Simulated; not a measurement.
Run report: TiN, band-structure calculation

The run: band-structure calculation of TiN (Fm-3m, 2 atoms in the cell). Method and program: DFT r2SCAN, scalar-relativistic, plane waves, PAW, no spin polarisation.

The structure derives from an entry of the Crystallography Open Database. Figures and captions count atoms from 1; the log counts them from 0 in places.

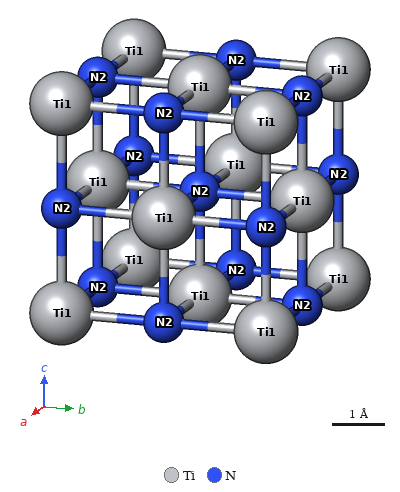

*The structure (ball-and-stick view of the cell 4 times as large as that of the calculation, set on its symmetry axes, seen slightly off an axis; atoms are numbered from 1 in the order of the input).*

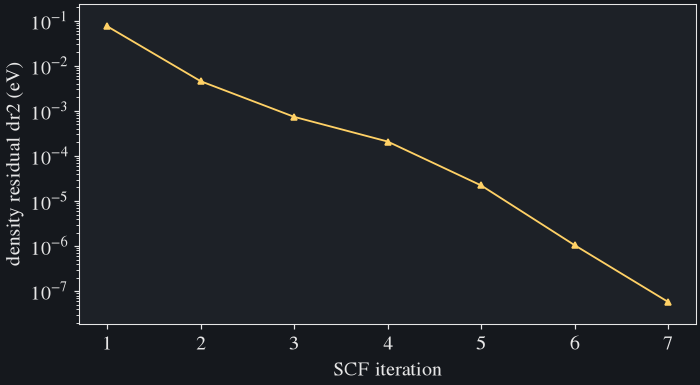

*Convergence of the self-consistent field: density residual dr2 against the SCF iteration.*

The residual falls at every step.

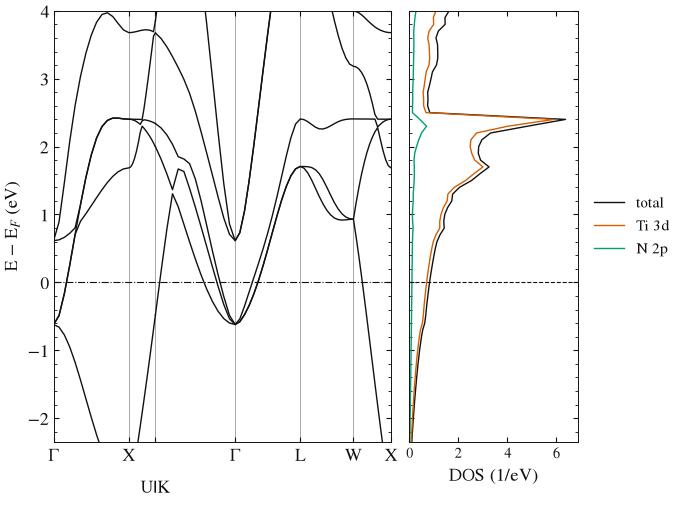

*Band structure along Γ–X–U|K–Γ–L–W–X and density of states (projected on Löwdin-orthogonalised atomic shells), with energies from the Fermi level.*

Bands cross the Fermi level: a metal at this level of theory.

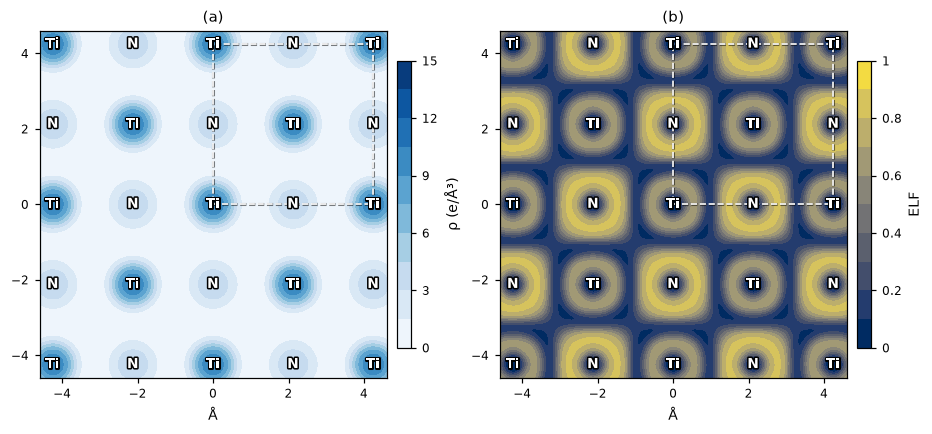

*(a) valence electron density; (b) electron localisation function on the (010) plane of the conventional cell.*

The section cuts through Ti and N sites. Ti–N (2.12 Å): ρ at the midpoint is about 0.5 e/Å³; the ELF is about 0.20 at the midpoint; a polar contact without a shared pair, in a metal. Away from the nuclei the density in this plane falls to 0.19 e/Å³ at its lowest. The strong features right at Ti lie inside the PAW spheres (semicore, d or f shells) and say nothing about bonding. The fields are those of the smooth PAW valence density.

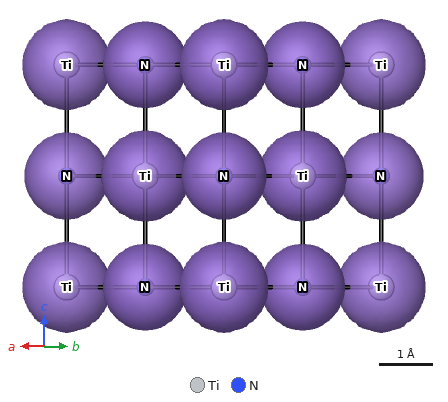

*Isosurface of the valence charge density (pseudo) at 0.8 e/Å³ (purple), seen along [110]. Sticks mark near contacts. The outline is the cell set on symmetry axes.*

At this value the density breaks into separate islands; it holds about 70 % of the electrons treated as valence (semicore included). It is pinched off along the Ti–N (2.12 Å) contacts. On the grid the lowest density along these lines, outside the cores, is 0.5 e/Å³ (Ti–N, 2.12 Å).

The input and output of the run follow.

Input:
```yaml
crystal:
  lattice:
    - [0.0, 2.1233653585, 2.1233653585]
    - [2.1233653585, 0.0, 2.1233653585]
    - [2.1233653585, 2.1233653585, 0.0]
  atoms:
    - { symbol: Ti, position: [0.0, 0.0, 0.0] }
    - { symbol: "N", position: [0.5, 0.5, 0.5] }
basis:
  ecutwfc: 500
kpoints:
  mp_grid: { grid: [18, 18, 18] }
  band_path:
    path:
      - [[0.0, 0.0, 0.0], [0.5, 0.0, 0.5], [0.625, 0.25, 0.625]]
      - [[0.375, 0.375, 0.75], [0.0, 0.0, 0.0], [0.5, 0.5, 0.5], [0.5, 0.25, 0.75], [0.5, 0.0, 0.5]]
    npoints: 14
hamiltonian:
  xc: r2scan
scf:
  occupations: { method: gaussian, width: 0.1 }
  n_extra_bands: 6
output:
  forces: true
  stress: true
  eigenvalues: true
  populations: true
  dos: { projected: true, de: 0.02, nscf_kmesh: { grid: [27, 27, 27] } }
  bader: true
  write_density: true
  write_potential: true
  elf: true
  volumetric_format: npy
```

Launch command:
```bash
dft run input.yaml --threads 1 --pin off --max-ram 2560MiB --backend cpu --events-out ev --progress --plain --runs-dir out
```

Output:
```
scf.n_extra_bands = 6 over 9 filled bands (N_el = 17.0): the run solves 15 bands
Engine: dft, x86_64-unknown-linux-gnu
Pseudopotentials: kind: paw
Pseudopotential: Ti, paw, valence charge 12, recommended cutoff 500 eV (meta_gga), Ti.paw
Pseudopotential: N, paw, valence charge 5, recommended cutoff 500 eV (meta_gga), N.paw
Functional definition: r2SCAN
  parameter k0 = 0.174
  parameter k1 = 0.065
  parameter a1 = 4.9479
  exchange = r2scan_x(k0 = k0, k1 = k1, a1 = a1)
  correlation = r2scan_c
Crystal: 2 atoms, lattice volume = 19.147 Å³
Basis set: ecut = 500 eV, 531 PW (Γ), exchange–correlation on 96×96×96 points (64 copies of the dense FFT grid, shifted against one another)
Bands: 15, of which v1, the nominal top of the filled ones, is band 9 counted from 1 (8 counted from 0)
Symmetry: 48 space group operations
Space group: Fm-3m (ITA 225), of the structure as read, at distance tolerance 2.7e-5 Å
k-points: 195 of 5832
Non-local potential: Ti, projectors of the file, l = 0: 3, l = 1: 2, l = 2: 3, l = 3: 1
Non-local potential: N, projectors of the file, l = 0: 2, l = 1: 2, l = 2: 1
PAW form: soft (Blöchl's): semilocal exchange-correlation on the pseudo side does not see the compensation charge
PAW frozen core: Ti, regenerated for the run's functional (the file was generated under x = pbe(κ = 0.804, μ = 0.2195149727645171), c = pbe(β = 0.06672455060314922))
PAW frozen core: N, regenerated for the run's functional (the file was generated under x = pbe(κ = 0.804, μ = 0.2195149727645171), c = pbe(β = 0.06672455060314922))
PAW one-centre angular grid: Ti, 590 points (default); XC on 160 Gauss nodes
PAW one-centre angular grid: N, 302 points (default); XC on 160 Gauss nodes
Initial density: superposition of atomic densities (neutral atoms: chi_scale 0, normalization atom), corrected by the library's trained network
Initial wavefunctions: pseudopotential atomic-orbital guess
Functional: x = r2scan, c = r2scan; τ floored in thin density (d = 2e-4 eV/Å³)
SCF iter   1: F=—  HF=-2893.003139 eV  |F-HF|=—  |Δ(HF+E_count)|=         —  Δρ=1.89e-2  dr2=7.52e-2  dr2_τ=1.35e-1  ethr=1.77e-3  ⟨swp⟩=4.9  Hψ=14253  notcnv=0
preconditioner: auto → none  [metal: Δε(μ)=0.008 eV  Ē_g=13.090 eV  σ=0.100 eV  W_gap=0.05  n_scr=8 (ndim 8)  ℏωp=25.5 eV  f_vac=0.000  D(μ)=0.86/eV (n_scr^D=8)  sad-step TF]
SCF iter   2: F=—  HF=-2893.082728 eV  |F-HF|=—  |Δ(HF+E_count)|=   7.96e-2  Δρ=6.69e-3  dr2=4.55e-3  dr2_τ=1.61e-3  ethr=4.42e-4  ⟨swp⟩=2.0  Hψ=6333  notcnv=0  defer=297
SCF iter   3: F=—  HF=-2893.083785 eV  |F-HF|=—  |Δ(HF+E_count)|=   1.06e-3  Δρ=3.24e-3  dr2=7.37e-4  dr2_τ=1.12e-4  ethr=2.67e-5  ⟨swp⟩=1.7  Hψ=2905  notcnv=0  defer=297
SCF iter   4: F=—  HF=-2893.084154 eV  |F-HF|=—  |Δ(HF+E_count)|=   3.69e-4  Δρ=1.11e-3  dr2=2.09e-4  dr2_τ=1.76e-5  ethr=4.34e-6  ⟨swp⟩=2.3  Hψ=3433  notcnv=0  defer=297
SCF iter   5: F=—  HF=-2893.084163 eV  |F-HF|=—  |Δ(HF+E_count)|=   9.15e-6  Δρ=3.38e-4  dr2=2.22e-5  dr2_τ=6.92e-7  ethr=1.23e-6  ⟨swp⟩=2.0  Hψ=3522  notcnv=0  defer=297
SCF iter   6: F=—  HF=-2893.084168 eV  |F-HF|=—  |Δ(HF+E_count)|=   4.68e-6  Δρ=6.94e-5  dr2=1.05e-6  dr2_τ=9.05e-8  ethr=1.30e-7  ⟨swp⟩=2.0  Hψ=3513  notcnv=0  defer=297
SCF iter   7: F=-2893.084167 eV  HF=-2893.084168 eV  |F-HF|=3.80e-8  |Δ(HF+E_count)|=   9.85e-8  Δρ=1.62e-5  dr2=5.79e-8  dr2_τ=9.09e-10  ethr=5.88e-10  ⟨swp⟩=9.2  Hψ=16529  notcnv=0
SCF 1 converged in 7 iterations: F = -2893.084167 eV  dr2 = 5.79e-8
  greatest PAW one-centre occupation: 1.002 electrons in one spin orbital (limit 2), on the Ti atom at site 0 (counted from 0), in its partial waves of l = 1
NSCF: frozen V_eff on 86 k-points
NSCF: frozen V_eff on 560 k-points
SCF converged after 7 iterations
Free energy (F): -2893.084167 eV
Harris-Foulkes:  -2893.084168 eV  (|F-HF|=3.80e-8)
Internal energy: -2893.079975 eV  (E = F + TS)
E sigma→0 (E₀):  -2893.082071 eV
Entropy (-TS):   -0.004192 eV (-2.096 meV/atom)
Fermi energy:    17.229116 eV
--- Per-component energies (eV) ---
  E_band       = -108.900722
  E_kinetic    = 407.333039
  E_local      = -788.915294  (includes V_loc(G=0)·N_el)
  E_nonlocal   = 50.213417
  E_hartree    = 313.802237
  E_xc         = -155.050415
  E_vxc        = -220.604788  (∫ρ·V_xc dr)
  E_paw        = -1184.827488  (= ΣΔE_a)
  E_vpaw       = -198.466141  (= ΣTr[D̂ρ^β])
  E_aug_tail   = 0.000105  (compensation charges beyond the density's cutoff)
  E_vtau       = 13.934230  (kinetic-family band-sum trace: ∫τ·v_τ [+ j·A + Jᵃ·Aᵃ] dr)
  E_ewald      = -1535.352555
  E_core_change = -0.283022  (= ΣΔE_core)
  E_smearing   = -0.004192  (= −TS)
  E_closure    = 0.000000  (closes the sum)
  Σ components = -2893.084167   (vs F -2893.084167, Δ=0.00e0)
--- Forces (eV/Å), atoms counted from 1 ---
  atom   1  Ti    -0.00000000     0.00000000    -0.00000000
  atom   2  N      0.00000000    -0.00000000     0.00000000
  max |Σ_I F_I| component: 1.32e-29 eV/Å
--- Stress (GPa, compression-positive) ---
       -2.915619       0.000000       0.000000
        0.000000      -2.915619       0.000000
        0.000000      -0.000000      -2.915619
  P = ⅓ Tr σ = -2.9156 GPa (-29.156 kbar)
--- Band table (eV; the first three rows and the last of 195) ---
  k-point 0: bands = ["-43.1578", "-18.0858", "-18.0858", "-18.0858", "-1.0345", "14.8706", "14.8706", "14.8706", "16.6079", "16.6079", "16.6079", "17.8432", "17.8432", "23.0663", "31.1148"]
  k-point 1: bands = ["-43.1549", "-18.1063", "-18.0874", "-18.0874", "-0.9734", "14.5187", "14.6092", "14.6092", "16.7007", "16.7007", "16.7869", "18.1159", "18.1159", "23.2405", "31.1470"]
  k-point 2: bands = ["-43.1467", "-18.1652", "-18.0920", "-18.0920", "-0.7950", "13.7325", "14.0455", "14.0455", "16.9056", "16.9056", "17.1102", "18.7793", "18.7793", "23.7060", "31.1719"]
  k-point 194: bands = ["-43.0309", "-18.4804", "-18.4242", "-18.3116", "0.8077", "11.2809", "11.5288", "11.5382", "17.7429", "18.5271", "19.6357", "20.3889", "21.2084", "29.7222", "30.0620"]
--- Löwdin populations: 2 sites ---
  site symbol       q [e]
     0     Ti     11.0901
     1      N      5.8464
  spilling = 0.003738 (of n_electrons = 17.000000)
--- Bader charges: 2 sites ---
  site symbol  charge [e]  shift [e]
     0     Ti      1.8369     0.0001
     1      N     -1.8369     0.0001
  estimated error of the sums over rays = 3.7e-4 e
```

File bader_charges.tsv:
```
# site	symbol	x_ang	y_ang	z_ang	partial_charge_e	electrons	volume_ang3	relative_density_drop	shared_charge_e	partial_wave_shift_e
# quadrature_error_electrons = 3.7e-4
0	Ti	0.0000	0.0000	0.0000	1.83692	20.16308	7.75	-	1.83692	0.00007
1	N	2.1234	2.1234	2.1234	-1.83692	8.83692	11.40	-	-1.83692	0.00007
```

File populations.tsv:
```
# site	symbol	l	j	q
# orbitals = lowdin
# n_electrons = 17.000000
# spilling = 0.003738
0	Ti	0_3S	-	1.896681
0	Ti	0_4S	-	0.475929
0	Ti	1_3P	-	5.989024
0	Ti	2_3D	-	2.728474
1	N	0_2S	-	1.553519
1	N	1_2P	-	4.292831
```

Results in brief:

```csv
quantity,value
outcome,converged
space group (tolerance 0.01 Å),Fm-3m (225)
electrons treated,17
free energy,−2893.0842 eV
Fermi energy,17.229 eV
gap on the k-point mesh,none (metallic)
pressure,−2.92 GPa
largest force (length of the vector),under 0.001 eV/Å
hardware,"1 thread of Intel Xeon @ 2.50GHz (Skylake/Cascade Lake), 189 GiB of memory available, shared host"
wall time,77 s
peak memory,0.44 GiB
```

Notes:

The cell holds an odd number of electrons but the run has no spin polarisation.
